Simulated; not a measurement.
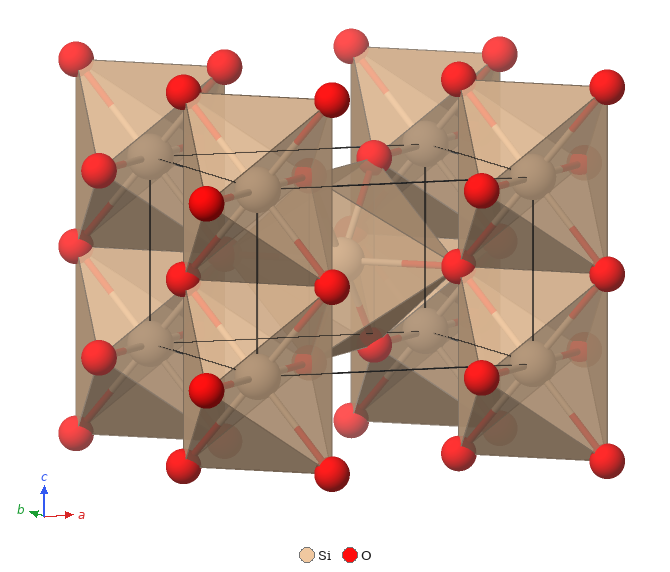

Polyhedral representation of a periodic structure, projected slightly off an axis. Lines trace the edges of the conventional unit cell. A few atoms beyond the faces are included.

SiO2, space group P4_2/mnm (No. 136), a = 4.19 Å, b = 4.19 Å, c = 2.67 Å, α = 90.00°, β = 90.00°, γ = 90.00°.

Electronic-structure method: unnamed code, DFT r2SCAN, scalar-relativistic, plane waves, PAW. Parameters: a basis cut at 500 eV, a 6×6×8 grid in reciprocal space, Gaussian smearing of 0.02 eV, no spin polarisation.

> How large a gap does the method give, if there is one?

An insulator at this level, with a gap of 6.51 eV.

> Give the pressure and its sign.

The computed pressure is 0.0 GPa, close to zero.

The initial geometry was a structure listed in the Materials Project, with elements exchanged, so it need not be a known form of the compound. Earlier steps of the study may have refined or changed the cell and positions. It was the input of a calculation with the program.

Time and hardware: the run behind this (6 atoms in its input, 2 SCF iterations) took 15 s of wall time on one thread of Intel Xeon Platinum 8259CL (Skylake/Cascade Lake), with a peak memory of 0.48 GiB. The host was shared with other jobs. The program was a development build.
